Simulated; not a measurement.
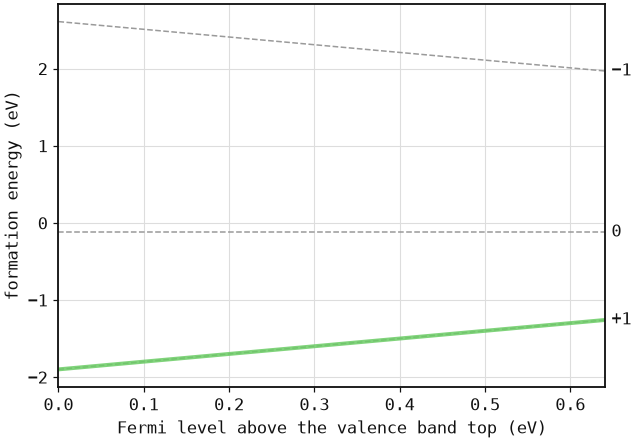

The picture above shows the formation energy of each charge state against the Fermi level for substitution (removed Zn, added Ga) in ZnO. The thick line follows the lowest charge state; the axis spans the host's computed gap.

Structure:
```yaml
crystal:
  lattice:
    - [0.00000, 2.30900, 2.30900]
    - [2.30900, 0.00000, 2.30900]
    - [2.30900, 2.30900, 0.00000]
  atoms:
    - { symbol: Zn, position: [0.00000, 0.00000, 0.00000] }
    - { symbol: O, position: [0.75000, 0.75000, 0.75000] }
```

Method: charge states of a point defect in a periodic supercell, each relaxed, energies over the elements' standard states with the Fermi level at the host's valence band top, point-charge and potential alignment terms added, no band filling term, levels over that top; plane waves with PAW datasets; energies extrapolated to zero smearing. Level: PBE, allowed.

host atoms in supercell 32; wave cutoff 420 eV; k mesh 2×2×2; occupations Gaussian; smearing width 0.01 eV; k shift (0, 0, 0) (mesh steps); start displacement 0 Å; defect kind substitution; removed element Zn; added element Ga; defect place (0, 0, 0) (fraction of the host cell vector); host gap 0.641 eV; static dielectric xx yy zz (11.24, 11.24, 11.24).

> Where do the charge transition levels lie?

Of the charges run, +1 is the lowest at every Fermi level in the gap, so no transition level between them lies inside it.

> Which charge is stable in p-type, intrinsic and n-type conditions?

Of the charges run, the lowest is +1 at the valence band top, +1 at mid-gap and +1 at the conduction band bottom, 0.64 eV higher.

> What is the formation energy at mid-gap?

With the Fermi level at mid-gap the formation energy is −1.6 eV against the elements' standard states.

Limits of the calculation: a crossing between the sampled k points may be missed; charged cell in a neutralising background; coarse k mesh; fractional moment from partly filled bands; narrow smearing for a metal; no spin polarisation, a magnetic state may lie lower; potential alignment in doubt; small supercell; symmetry that the supercell leaves at the site kept.

Wall time of the runs with 32 atoms in the input: PBE single point, 7 s; PBE relaxation (3 runs), 20 to 63 s each. They ran on 4 threads of Arm Neoverse V1. Launch command: `dft run input.yaml --threads 4 --pin off --max-ram 8192MiB --backend cpu --events-out ev --progress --plain --runs-dir out`. This isn't a like-for-like benchmark. The machines were shared, and the program was a development build.
